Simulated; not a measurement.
## Single-point calculation, with input and output: TiO (part 2 of 2)

Continued. System: TiO (10 atoms in the cell). Method: DFT PBEsol, scalar-relativistic, plane waves, PAW, spin-polarised; cutoff 420 eV, 6×6×4 k-mesh, Gaussian smearing of 0.1 eV, collinear spins. The structure derives from an entry of the Crystallography Open Database.

Geometry of the input (Å; fractional positions):
```
4.6700  -2.0710  0.0000
4.6700  2.0710  0.0000
-1.7636  0.0000  5.5831
Ti -0.0000  -0.0000  0.5000
Ti 0.3360  0.3360  0.1640
Ti 0.6640  0.6640  0.8360
Ti 0.3400  0.3400  0.6666
Ti 0.6600  0.6600  0.3334
O  0.1810  0.1810  0.3240
O  0.8190  0.8190  0.6760
O  0.1650  0.1650  0.8190
O  0.8350  0.8350  0.1810
O  0.5000  0.5000  0.0000
```

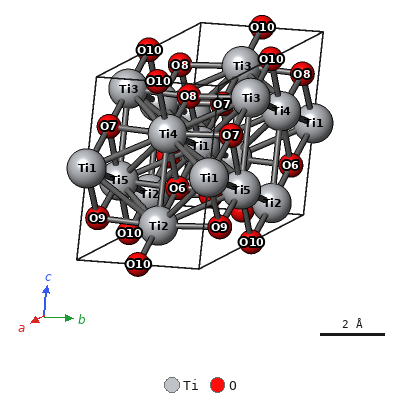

The structure as given in the input (ball-and-stick view of the cell 2 times as large as that of the calculation, set on its symmetry axes, seen slightly off an axis; atoms are numbered from 1 in the order of the input). An atom can appear more than once, as a periodic image.

Log, continued:
```
SCF iter   1: F=—  HF=-15192.960821 eV  |F-HF|=—  |Δ(HF+E_count)|=         —  Δρ=9.87e-2 (↑8.05e-2 ↓9.87e-2)  dr2=5.19e1  dr2_m=1.97e0  M=1.267 μB ∫|m|=1.763 μB  β_m=0.30  ethr=3.10e-3  ⟨swp⟩=5.7  Hψ=20547  notcnv=0
preconditioner: auto → Kerker (q_TF=auto, 2.647 Å⁻¹)  [metal: Δε(μ)=0.014 eV  Ē_g=8.486 eV  σ=0.100 eV  W_gap=0.08  n_scr=36 (ndim 8)  ℏωp=25.3 eV  f_vac=0.000  D(μ)=3.84/eV (n_scr^D=24)]
spin=Collinear: Kerker preconditioning applied to the charge; magnetization (m = ρ↑ − ρ↓) channel mixes plain (no charge-response kernel on spin).
SCF iter   2: F=—  HF=-15188.739693 eV  |F-HF|=—  |Δ(HF+E_count)|=    4.22e0  Δρ=4.70e-2 (↑4.29e-2 ↓4.70e-2)  dr2=8.45e0  dr2_m=1.19e0  M=1.123 μB ∫|m|=1.399 μB  β_m=0.30  ethr=3.10e-3  ⟨swp⟩=3.4  Hψ=11407  notcnv=0  defer=550
SCF iter   3: F=—  HF=-15188.110391 eV  |F-HF|=—  |Δ(HF+E_count)|=   6.29e-1  Δρ=3.32e-2 (↑3.18e-2 ↓3.32e-2)  dr2=5.39e0  dr2_m=7.23e-1  M=0.889 μB ∫|m|=1.108 μB  β_m=0.30  ethr=3.10e-3  ⟨swp⟩=2.6  Hψ=7063  notcnv=0  defer=518
SCF iter   4: F=—  HF=-15187.442769 eV  |F-HF|=—  |Δ(HF+E_count)|=   6.68e-1  Δρ=2.37e-2 (↑2.37e-2 ↓2.29e-2)  dr2=2.21e0  dr2_m=4.09e-1  M=0.804 μB ∫|m|=0.959 μB  β_m=0.30  ethr=3.10e-3  ⟨swp⟩=2.4  Hψ=6182  notcnv=0  defer=518
SCF iter   5: F=—  HF=-15186.822613 eV  |F-HF|=—  |Δ(HF+E_count)|=   6.20e-1  Δρ=1.71e-2 (↑1.61e-2 ↓1.71e-2)  dr2=2.75e-1  dr2_m=2.18e-1  M=0.779 μB ∫|m|=0.888 μB  β_m=0.30  ethr=2.46e-3  ⟨swp⟩=3.1  Hψ=9297  notcnv=0  defer=519
SCF iter   6: F=—  HF=-15186.823585 eV  |F-HF|=—  |Δ(HF+E_count)|=   9.72e-4  Δρ=1.31e-2 (↑1.24e-2 ↓1.31e-2)  dr2=1.20e-1  dr2_m=1.35e-1  M=0.668 μB ∫|m|=0.759 μB  β_m=0.30  ethr=3.06e-4  ⟨swp⟩=2.1  Hψ=6991  notcnv=0  defer=509
SCF iter   7: F=—  HF=-15186.845725 eV  |F-HF|=—  |Δ(HF+E_count)|=   2.21e-2  Δρ=9.84e-3 (↑9.84e-3 ↓9.41e-3)  dr2=3.19e-2  dr2_m=8.64e-2  M=0.565 μB ∫|m|=0.640 μB  β_m=0.30  ethr=1.34e-4  ⟨swp⟩=2.1  Hψ=9479  notcnv=0  defer=509
SCF iter   8: F=—  HF=-15186.859385 eV  |F-HF|=—  |Δ(HF+E_count)|=   1.37e-2  Δρ=7.86e-3 (↑7.86e-3 ↓7.30e-3)  dr2=1.17e-2  dr2_m=5.42e-2  M=0.491 μB ∫|m|=0.551 μB  β_m=0.30  ethr=3.54e-5  ⟨swp⟩=2.0  Hψ=6418  notcnv=0  defer=509
Mixer restart at iter 8: flushing history
spin-set hold released at iteration 8 (site moments contracting): the magnetisation degrees of freedom join the quasi-Newton model from the next iteration; the mixer history was flushed
SCF iter   9: F=—  HF=-15186.867990 eV  |F-HF|=—  |Δ(HF+E_count)|=   8.61e-3  Δρ=6.19e-3 (↑6.19e-3 ↓5.91e-3)  dr2=8.30e-3  dr2_m=3.47e-2  M=0.425 μB ∫|m|=0.474 μB  β_m=0.63  ethr=1.30e-5  ⟨swp⟩=1.8  Hψ=5243  notcnv=0  defer=509
SCF iter  10: F=—  HF=-15186.890804 eV  |F-HF|=—  |Δ(HF+E_count)|=   2.28e-2  Δρ=3.23e-3 (↑2.67e-3 ↓3.23e-3)  dr2=5.49e-2  dr2_m=1.61e-3  M=0.174 μB ∫|m|=0.188 μB  β_m=0.50  ethr=9.22e-6  ⟨swp⟩=2.1  Hψ=9564  notcnv=0  defer=509
SCF iter  11: F=—  HF=-15186.887734 eV  |F-HF|=—  |Δ(HF+E_count)|=   3.07e-3  Δρ=8.68e-4 (↑8.68e-4 ↓8.19e-4)  dr2=1.04e-3  dr2_m=5.75e-4  M=0.119 μB ∫|m|=0.133 μB  β_m=0.75  ethr=9.22e-6  ⟨swp⟩=2.0  Hψ=9650  notcnv=0  defer=514
SCF iter  12: F=—  HF=-15186.889110 eV  |F-HF|=—  |Δ(HF+E_count)|=   1.38e-3  Δρ=6.51e-4 (↑3.30e-4 ↓6.51e-4)  dr2=9.95e-4  dr2_m=1.55e-4  M=0.049 μB ∫|m|=0.065 μB  β_m=0.88  ethr=1.15e-6  ⟨swp⟩=2.4  Hψ=8792  notcnv=0  defer=514
SCF iter  13: F=—  HF=-15186.889416 eV  |F-HF|=—  |Δ(HF+E_count)|=   3.06e-4  Δρ=6.69e-4 (↑6.69e-4 ↓2.92e-4)  dr2=1.46e-3  dr2_m=6.85e-5  M=0.027 μB ∫|m|=0.041 μB  β_m=0.80  ethr=1.11e-6  ⟨swp⟩=2.2  Hψ=7356  notcnv=0  defer=507
SCF iter  14: F=—  HF=-15186.889426 eV  |F-HF|=—  |Δ(HF+E_count)|=   9.88e-6  Δρ=2.52e-4 (↑2.21e-4 ↓2.52e-4)  dr2=2.09e-4  dr2_m=2.02e-5  M=0.009 μB ∫|m|=0.020 μB  β_m=0.78  ethr=1.11e-6  ⟨swp⟩=2.0  Hψ=6508  notcnv=0  defer=499
SCF iter  15: F=—  HF=-15186.889434 eV  |F-HF|=—  |Δ(HF+E_count)|=   7.80e-6  Δρ=1.26e-4 (↑1.26e-4 ↓1.02e-4)  dr2=5.23e-5  dr2_m=6.10e-6  M=0.002 μB ∫|m|=0.010 μB  β_m=0.77  ethr=2.32e-7  ⟨swp⟩=2.0  Hψ=6980  notcnv=0  defer=499
SCF iter  16: F=—  HF=-15186.889451 eV  |F-HF|=—  |Δ(HF+E_count)|=   1.69e-5  Δρ=2.55e-5 (↑2.55e-5 ↓2.37e-5)  dr2=1.15e-6  dr2_m=4.89e-7  M=-0.002 μB ∫|m|=0.003 μB  β_m=0.88  ethr=5.82e-8  ⟨swp⟩=2.0  Hψ=7096  notcnv=0  defer=495
SCF iter  17: F=—  HF=-15186.889451 eV  |F-HF|=—  |Δ(HF+E_count)|=   6.27e-7  Δρ=7.28e-6 (↑7.28e-6 ↓5.75e-6)  dr2=1.49e-7  dr2_m=2.02e-8  M=-0.001 μB ∫|m|=0.001 μB  β_m=0.92  ethr=1.28e-9  ⟨swp⟩=2.0  Hψ=7439  notcnv=0  defer=492
SCF iter  18: F=—  HF=-15186.889451 eV  |F-HF|=—  |Δ(HF+E_count)|=   1.18e-8  Δρ=4.61e-6 (↑4.07e-6 ↓4.61e-6)  dr2=1.10e-7  dr2_m=2.40e-9  M=-0.000 μB ∫|m|=0.000 μB  β_m=0.85  ethr=1.11e-10  ⟨swp⟩=13.2  Hψ=24658  notcnv=0
iter 19 did not close the SCF: its close was put off for a magnetic moment that had not settled (scf_convergence_deferred on its scf_iter line)
SCF iter  19: F=-15186.889451 eV  HF=-15186.889451 eV  |F-HF|=1.24e-8  |Δ(HF+E_count)|=   8.58e-9  Δρ=2.47e-6 (↑2.47e-6 ↓1.55e-6)  dr2=2.78e-8  dr2_m=1.80e-9  M=-0.000 μB ∫|m|=0.000 μB  β_m=0.92  ethr=1.11e-10  ⟨swp⟩=4.0  Hψ=13181  notcnv=0
iter 20 did not close the SCF: its close was put off for a magnetic moment that had not settled (scf_convergence_deferred on its scf_iter line)
SCF iter  20: F=-15186.889451 eV  HF=-15186.889451 eV  |F-HF|=3.23e-9  |Δ(HF+E_count)|=   4.41e-9  Δρ=8.98e-7 (↑8.98e-7 ↓8.78e-7)  dr2=4.55e-9  dr2_m=1.85e-10  M=-0.000 μB ∫|m|=0.000 μB  β_m=0.96  ethr=3.09e-11  ⟨swp⟩=2.0  Hψ=13262  notcnv=0
SCF iter  21: F=-15186.889451 eV  HF=-15186.889451 eV  |F-HF|=1.87e-9  |Δ(HF+E_count)|=  5.09e-10  Δρ=6.40e-7 (↑6.40e-7 ↓6.20e-7)  dr2=2.18e-9  dr2_m=1.69e-11  M=-0.000 μB ∫|m|=0.000 μB  ethr=5.05e-12  ⟨swp⟩=1.0  Hψ=12758  notcnv=0
WARN: the starting moments were not kept: the SCF closed with an absolute magnetisation of 9.4e-6 μB, where they sum to 5 μB in size (5 sites). That is at most 0.1 of that sum. Measured as dr2_m measures the in/out step, that magnetisation stands 7.5e-12 eV from none, at or under the dr2_threshold of 1.0e-7 eV: it is no larger than a step whose dr2_m would equal this threshold. The system may hold no moment; this SCF shows only that its start led to no more than that. To try another start: raise the starting moments (crystal.atoms[].spin, magnetization.per_species, magnetization.initial_magnetization, or on a non-collinear deck that types none of these the spinor_matrix: blocks that start its atoms; where the total moment is fixed, keep their sum and leave initial_magnetization as it is; typed ones take the place of any that the run laid by itself, positive ones on a crystal's lanthanoids without a Hubbard term where scf.initial_density.shell_occupations: [] is typed) or, if the notice of its spin-set hold's release reads "site moments contracting" or "site moments show no strong build", lengthen the hold (scf.mixing.spin_hold: { on: { confirm: 4 } }). Each may lead to a state that holds a moment. A second SCF, from the converged charge density, with the starting moments and any scf.initial_density.shell_occupations laid on it anew, would have followed, and was not run: the deck does not ask for one (magnetization.retry_lost_moments is false, the default). To let it run, set magnetization.retry_lost_moments: true and run the deck again, where that key's refused combinations let it; where memory then withholds it, that run's warning says so.
SCF 1 converged in 21 iterations: F = -15186.889451 eV  dr2 = 2.18e-9
  greatest PAW one-centre occupation: 0.999 electrons in one spin orbital (limit 2), on the Ti atom at site 2 (counted from 0), in its partial waves of l = 0
SCF converged after 21 iterations
Magnetization: -0.0000 μB (45.0000 up, 45.0000 down)
Absolute magnetization: 0.0000 μB (∫|ρ↑−ρ↓|, with the PAW one-centre terms)
Spin contamination: 0.0000 ħ² per cell (⟨S²⟩ above its minimum at these occupations)
Per-site moments (μB) at R_I (Å): [(-8.071925663451767e-7, 0.8382476932789342), (9.191690864428996e-7, 0.803096453966284), (9.191690863565357e-7, 0.8030964539662833), (-9.81042719699449e-7, 0.8540278745881591), (-9.810427197882079e-7, 0.8540278745881591), (1.3049235547935558e-7, 0.803096453966284), (1.3049235541805107e-7, 0.8030964539662833), (1.7296949252825949e-7, 0.8382476932789342), (1.729694925414364e-7, 0.8382476932789344), (8.646600254113216e-8, 0.8407669020295648)]
Free energy (F): -15186.889451 eV
Harris-Foulkes:  -15186.889451 eV  (|F-HF|=1.87e-9)
Internal energy: -15186.860413 eV  (E = F + TS)
E sigma→0 (E₀):  -15186.874932 eV
Entropy (-TS):   -0.029039 eV (-2.904 meV/atom)
Fermi energy:    14.474910 eV
--- Per-component energies (eV) ---
  E_band       = -689.024763
  E_kinetic    = 2247.284982
  E_local      = -5447.198451  (includes V_loc(G=0)·N_el)
  E_nonlocal   = 285.056845
  E_hartree    = 2169.071904
  E_xc         = -853.417935
  E_vxc        = -1082.920535  (∫ρ·V_xc dr)
  E_paw        = -5873.692746  (= ΣΔE_a)
  E_vpaw       = -1029.404504  (= ΣTr[D̂ρ^β])
  E_aug_tail   = 0.012724  (compensation charges beyond the density's cutoff)
  E_ewald      = -7714.851097
  E_core_change = 0.873361  (= ΣΔE_core)
  E_smearing   = -0.029039  (= −TS)
  E_closure    = 0.000000  (closes the sum)
  Σ components = -15186.889451   (vs F -15186.889451, Δ=0.00e0)
--- Forces (eV/Å), atoms counted from 1 ---
  atom   1  Ti     0.00000000     0.00000000     0.00000000
  atom   2  Ti     0.92980731    -0.00000000    -0.43673982
  atom   3  Ti    -0.92980731     0.00000000     0.43673982
  atom   4  Ti     0.62242427     0.00000000     0.44390882
  atom   5  Ti    -0.62242427    -0.00000000    -0.44390882
  atom   6  O     -1.70051394     0.00000000     1.02614441
  atom   7  O      1.70051394    -0.00000000    -1.02614441
  atom   8  O      0.22911911     0.00000000     0.65431073
  atom   9  O     -0.22911911    -0.00000000    -0.65431073
  atom  10  O      0.00000000     0.00000000     0.00000000
  max |Σ_I F_I| component: 2.22e-16 eV/Å
--- Stress (GPa, compression-positive) ---
       -5.895550      -0.000000      -1.557786
       -0.000000      -3.048442      -0.000000
       -1.557786      -0.000000      -7.419699
  P = ⅓ Tr σ = -5.4546 GPa (-54.546 kbar)
--- Band table (eV; the first three rows and the last of 94) ---
  k-point 0 ↑: bands = ["-43.0137", "-42.9540", "-42.8348", "-42.8113", "-42.4125", "-19.7820", "-19.7216", "-19.6309", "-19.4540", "-19.4297", "-19.3593", "-19.3452", "-19.3389", "-19.2881", "-19.2708", "-19.0819", "-18.9602", "-18.9445", "-18.8595", "-18.4164", "-6.6847", "-5.9823", "-5.9500", "-5.8019", "-4.8146", "6.7414", "7.1003", "7.1923", "7.2660", "7.3187", "7.8308", "7.9020", "8.0355", "8.5859", "8.6594", "8.7371", "9.0826", "9.7253", "9.8982", "10.2339", "11.5971", "12.2197", "13.9564", "14.0119", "14.2358", "14.3082", "14.6557", "15.2492", "15.4770", "15.5795", "15.6548", "15.8418", "16.1029", "16.3867", "16.5325", "16.6771", "16.7627", "16.8041"]
  k-point 1 ↑: bands = ["-43.0075", "-42.9581", "-42.8397", "-42.8087", "-42.4124", "-19.7404", "-19.6908", "-19.6211", "-19.4916", "-19.4027", "-19.3873", "-19.3377", "-19.3152", "-19.3081", "-19.2572", "-19.0915", "-18.9917", "-18.9827", "-18.8577", "-18.4169", "-6.5673", "-6.0440", "-5.9640", "-5.7940", "-4.8723", "6.9223", "7.2047", "7.3056", "7.3286", "7.5243", "7.8017", "7.9180", "7.9621", "8.3532", "8.6143", "8.9190", "8.9414", "9.4150", "9.6232", "10.0220", "11.8297", "12.5748", "13.9532", "14.0083", "14.1118", "14.5453", "14.7679", "15.2567", "15.2807", "15.4554", "15.6927", "15.9320", "16.0966", "16.3098", "16.3129", "16.5483", "16.6121", "16.9631"]
  k-point 2 ↑: bands = ["-42.9995", "-42.9641", "-42.8438", "-42.8069", "-42.4123", "-19.6866", "-19.6588", "-19.6078", "-19.5189", "-19.4166", "-19.3895", "-19.3391", "-19.3364", "-19.2804", "-19.2346", "-19.1092", "-19.0339", "-19.0176", "-18.8554", "-18.4175", "-6.3538", "-6.2166", "-5.9706", "-5.7773", "-4.9315", "7.1783", "7.3416", "7.3568", "7.5040", "7.6126", "7.8104", "7.9313", "7.9339", "8.2989", "8.5228", "8.5744", "9.1591", "9.1872", "9.3097", "9.7638", "11.9795", "13.0196", "13.7723", "13.9837", "14.2157", "14.5809", "14.8974", "15.2947", "15.3369", "15.5229", "15.5594", "15.7588", "16.0208", "16.1432", "16.2054", "16.4465", "16.8533", "16.9859"]
  k-point 46 ↓: bands = ["-42.9954", "-42.9543", "-42.8488", "-42.8130", "-42.4155", "-19.6740", "-19.6141", "-19.6060", "-19.5640", "-19.5211", "-19.3676", "-19.3343", "-19.3070", "-19.2411", "-19.1910", "-19.0983", "-19.0611", "-18.9752", "-18.9346", "-18.4161", "-6.2782", "-6.1449", "-5.9773", "-5.8297", "-4.9882", "6.7198", "6.8654", "7.4677", "7.4741", "7.5478", "7.6627", "8.1804", "8.2651", "8.4409", "8.7673", "9.1387", "9.2068", "9.2315", "9.5243", "9.6945", "11.8061", "12.8302", "13.0552", "13.4843", "13.6949", "14.0359", "14.3239", "15.3887", "15.4607", "16.0983", "16.2265", "16.3202", "16.3695", "16.4016", "16.5586", "16.6620", "16.8012", "16.9645"]
--- Löwdin populations: 10 sites ---
  site symbol       q [e]    m [muB]
     0     Ti     11.3974    -0.0000
     1     Ti     11.1977     0.0000
     2     Ti     11.1977     0.0000
     3     Ti     11.2376    -0.0000
     4     Ti     11.2376    -0.0000
     5      O      6.6460     0.0000
     6      O      6.6460     0.0000
     7      O      6.6517     0.0000
     8      O      6.6517     0.0000
     9      O      6.6686     0.0000
  spilling = 0.005202 (of n_electrons = 90.000000)
```

File populations.tsv:
```
# site	symbol	l	j	q_up	q_dn
# orbitals = lowdin
# n_electrons = 90.000000
# spilling = 0.005202
0	Ti	0_3S	-	0.960236	0.960236
0	Ti	0_4S	-	0.296290	0.296290
0	Ti	1_3P	-	2.993727	2.993727
0	Ti	2_3D	-	1.448423	1.448424
1	Ti	0_3S	-	0.959054	0.959054
1	Ti	0_4S	-	0.254944	0.254944
1	Ti	1_3P	-	2.994151	2.994151
1	Ti	2_3D	-	1.390719	1.390718
2	Ti	0_3S	-	0.959054	0.959054
2	Ti	0_4S	-	0.254944	0.254944
2	Ti	1_3P	-	2.994151	2.994151
2	Ti	2_3D	-	1.390719	1.390718
3	Ti	0_3S	-	0.958622	0.958622
3	Ti	0_4S	-	0.261012	0.261012
3	Ti	1_3P	-	2.994430	2.994430
3	Ti	2_3D	-	1.404730	1.404732
4	Ti	0_3S	-	0.958622	0.958622
4	Ti	0_4S	-	0.261012	0.261012
4	Ti	1_3P	-	2.994430	2.994430
4	Ti	2_3D	-	1.404730	1.404732
5	O	0_2S	-	0.860256	0.860256
5	O	1_2P	-	2.462734	2.462734
6	O	0_2S	-	0.860256	0.860256
6	O	1_2P	-	2.462734	2.462734
7	O	0_2S	-	0.863801	0.863801
7	O	1_2P	-	2.462024	2.462024
8	O	0_2S	-	0.863801	0.863801
8	O	1_2P	-	2.462024	2.462024
9	O	0_2S	-	0.868053	0.868053
9	O	1_2P	-	2.466229	2.466229
```

Summary:

- outcome: converged
- space group (tolerance 0.01 Å): C2/m (12)
- electrons treated: 90
- free energy: −15186.8895 eV
- Fermi energy: 14.475 eV
- gap on the k-point mesh: none (metallic)
- net moment of the cell: 0.00 μB
- integrated absolute moment: 0.00 μB
- pressure: −5.45 GPa
- largest force (length of the vector): 1.986 eV/Å
- hardware: 2 threads of Arm Neoverse V2, 24 GiB of memory available, shared host
- wall time: 41 s (CPU time 81 s)
- peak memory: 0.67 GiB

The program warns: starting moments were lost or changed.
